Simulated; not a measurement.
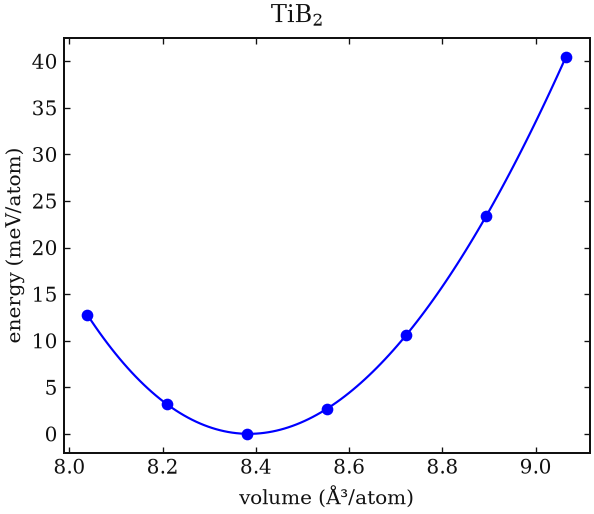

The plot gives the computed energy against volume for TiB₂, space group P6/mmm (No. 191).

Starting cell:
```xyz
3
Lattice="3.0292 0.0000 0.0000 -1.5146 2.6234 0.0000 0.0000 0.0000 3.2284" Properties=species:S:1:pos:R:3 pbc="T T T"
Ti    0.0000    0.0000    0.0000
B     1.5146    0.8745    1.6142
B     0.0000    1.7489    1.6142
```

Computed with an electronic-structure code: plane-wave DFT, no spin polarisation; energies at scaled volumes of the given cell, shape and fractions fixed, counted from the fit's minimum, third-order Birch-Murnaghan fit. Level: PBEsol.

- k mesh: 10×10×8
- occupations: Fermi–Dirac
- smearing width: 0.05 eV
- potentials: built-in PAW
- wave cutoff: 420 eV
- density cutoff: 1680 eV

This calculation gives: equilibrium volume 8.38 Å³/atom and bulk modulus 267 GPa.

Now the level changes from PBEsol to LDA. How do these quantities change?

The equilibrium volume falls from 8.38 to 8.19 Å³/atom (−2.3 %) and the bulk modulus rises from 267 to 280 GPa (+4.9 %).

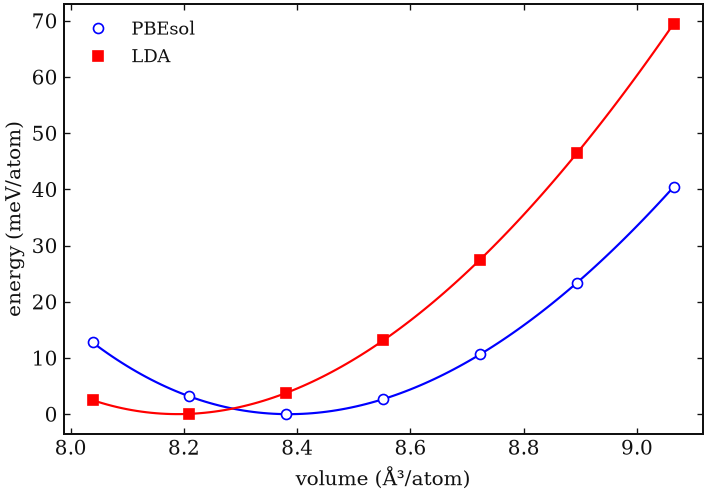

The two results together.

For both, limits of the calculation: the atomic fractions, and in a volume scan the shape, are frozen while scaling, which makes layered, chain and framework solids too stiff.

V0 and the bulk modulus come from third-order Birch–Murnaghan fits.

Wall-clock times with 3 atoms in the input: LDA single point (7 runs), 1 to 1.4 s each; PBEsol single point (7 runs), 1.6 to 2.4 s each; LDA equation of state, 8 s; PBEsol equation of state, 13 s. They ran on one thread of Intel Xeon at 2.3 GHz. This isn't a like-for-like benchmark. The hosts were shared, and the program was a development build.
